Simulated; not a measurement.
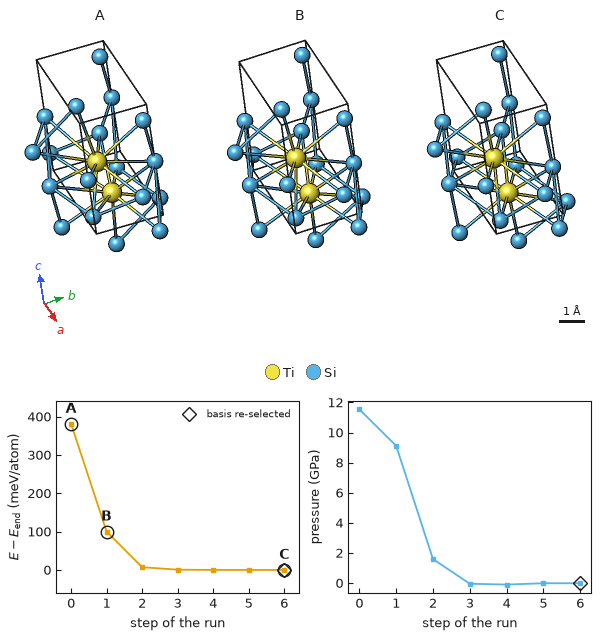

Frames of a relaxation of solid TiSi₂ (set up in P1), marked on the history of the run. A ball-and-stick model of the cell of the calculation, reduced to other axes, seen from a free direction. Lengths and directions refer to the drawn axes.

Case: all atoms moved at random, sigma 0.15 Å for each component; relaxed back.

Level of theory: DFT PBE, scalar-relativistic, plane waves, PAW. (plane-wave cutoff 420 eV; k-point mesh 10 × 10 × 10; occupations gaussian; smearing width 0.15 eV; no spin polarisation; cell and atoms relaxed; force threshold 0.01 eV/Å; at most 80 steps)

What happens along the run?

After 5 accepted moves (6 points after the start) the energy has fallen by 381 meV per atom. The largest force component goes from 4.4 to 0.00024 eV/Å. Pressure: 11.55 GPa at the start and −0.02 GPa at the end. At 1 point the geometry stayed and the basis and grid were re-selected for the new cell (energy shift of less than 0.05 meV per atom at most each time). The atom that moves furthest is a Si atom (0.40 Å along [1 3 −1]). By element the largest moves are Si 0.40 Å, Ti 0.21 Å. The lattice vectors keep their values. Near-neighbour distances that change, for instance: Si–Ti 2.235 → 2.756 Å, Si–Ti 3.071 → 2.558 Å, Si–Si 2.816 → 3.209 Å, Si–Si 3.161 → 2.801 Å. The space group (tolerance 0.01 Å) goes from P1 (No. 1) to Fddd (No. 70). The run took 3.4 min on 2 threads of Intel(R) Xeon(R) 6975P-C (Granite Rapids), on a shared host, peak memory 1.2 GiB. Energy changes below include the shifts from bases selected anew. From step 0 to 1: a Ti atom moves most (0.19 Å), volume −4.5 %, energy −281 meV per atom. From step 1 to 6: Si atoms move most (0.22 Å), volume +4.7 %, energy −100 meV per atom.

```csv
step,"E − E(0), meV/atom","largest force component, eV/Å","pressure, GPa","volume, Å³/atom",note
0,0.00,4.3854,11.55,14.180,
1,-280.93,1.8680,9.12,13.542,
2,-373.81,0.4086,1.59,14.038,
3,-380.32,0.0578,-0.05,14.190,
4,-381.02,0.0114,-0.10,14.190,
5,-381.03,0.0002,-0.01,14.183,
6,-381.03,0.0002,-0.02,14.183,"same geometry, new basis"
```
